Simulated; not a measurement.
System: Si₂W, space group I4/mmm (No. 139).

Structure:
```xyz
3
Lattice="-1.6145 1.6145 3.9334 1.6145 -1.6145 3.9334 1.6145 1.6145 -3.9334" Properties=species:S:1:pos:R:3 pbc="T T T"
Si    0.0000    0.0000    2.6320
Si    0.0000    0.0000    5.2348
W     0.0000    0.0000    0.0000
```

Computed with an electronic-structure code: all atoms of one element of a crystal moved along a line, all else fixed, by plane-wave density functional theory with PAW datasets, free energies less that of the undisturbed cell, pressure positive in compression; scalar-relativistic. Level: PBE, no spin polarisation.

```
       setting                              value
   wave cutoff                             420 eV
        k mesh                           20×20×20
   occupations                           Gaussian
smearing width                            0.15 eV
       k shift             (0, 0, 0) (mesh steps)
         start                            relaxed
 moved element                                 Si
     direction  (1, 0, 0) (Cartesian unit vector)
```

What does the calculation give for the energy change, force along the direction (sum over moved atoms) and pressure against displacement? The displacement takes the values −0.100, −0.050, 0.000, 0.075 Å.

The energy rises on both sides of the starting structure, which is therefore the lowest of these points. The energy change is 0.0505 eV/cell at displacement −0.100 Å and 0.0284 eV/cell at 0.075 Å; the lowest computed point is at displacement 0.000 Å (0.0000 eV/cell). The force along the direction (sum over moved atoms) falls from 1.01 eV/Å at displacement −0.100 Å to −0.76 eV/Å at 0.075 Å, and changes sign near 0.000 Å. The pressure goes from 0.787 GPa at displacement −0.100 Å to 0.459 GPa at 0.075 Å, not monotonically, with a low of 0.035 GPa at 0.000 Å.

```json
{"displacement (Å)": "-0.100", "energy change (eV/cell)": "0.0505", "force along the direction (sum over moved atoms) (eV/Å)": "1.01", "pressure (GPa)": "0.787"}
{"displacement (Å)": "-0.050", "energy change (eV/cell)": "0.0126", "force along the direction (sum over moved atoms) (eV/Å)": "0.50", "pressure (GPa)": "0.223"}
{"displacement (Å)": "0.000", "energy change (eV/cell)": "0.0000", "force along the direction (sum over moved atoms) (eV/Å)": "0.00", "pressure (GPa)": "0.035"}
{"displacement (Å)": "0.075", "energy change (eV/cell)": "0.0284", "force along the direction (sum over moved atoms) (eV/Å)": "-0.76", "pressure (GPa)": "0.459"}
```

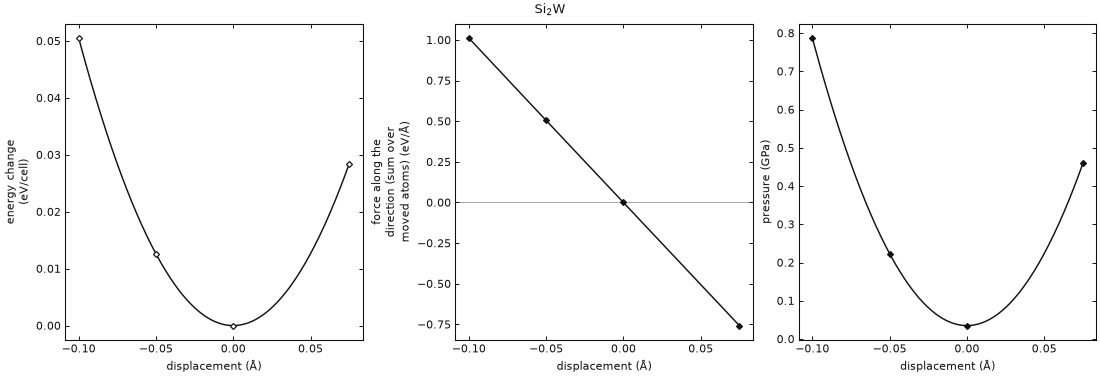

Run times: 4 of the runs behind this (PBE single point; inputs of 3 atoms) needed 15 to 44 s of wall time each, on one thread of Intel Xeon 6975P-C (Granite Rapids). Launch command: `dft run input.yaml --threads 1 --pin off --max-ram 2560MiB --backend cpu --events-out ev --progress --plain --runs-dir out`. The hosts were shared, and the program was a development build.
